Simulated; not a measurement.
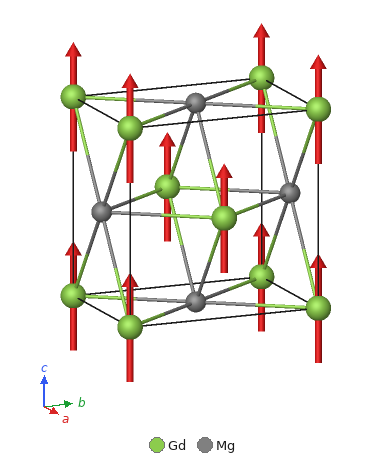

Ball-and-stick representation of a periodic structure, projected slightly off an axis. One cell (the run's own, in a reduced setting) is framed, with atoms on its boundary repeated. Arrows are the site magnetic moments above 0.25 μB; longer means larger, and red and blue are up and down (without spin-orbit coupling the axis itself is arbitrary).

This is the lowest state found for GdMg. Run with DFT, PAW plane waves, PBE and these settings: an energy cutoff of 420 eV, k-points about 0.27 Å⁻¹ apart, Fermi-Dirac smearing of 0.1 eV, collinear spins.

### Characterise the magnetic order.

Ferromagnetic (within this cell). Site moments: 2 Gd +7.2 μB. The net spin moment of the whole cell is 15.1 μB, including what lies between the atoms and on sites without an arrow.

Note that this is a structure as deposited in the Crystallography Open Database, scaled to 103.0 % of the listed volume, and that it hasn't been relaxed. It went into a calculation with the program.

The run behind this (4 atoms in its input) needed 36 s of wall time on one thread (processor not recorded). The program was a development build.
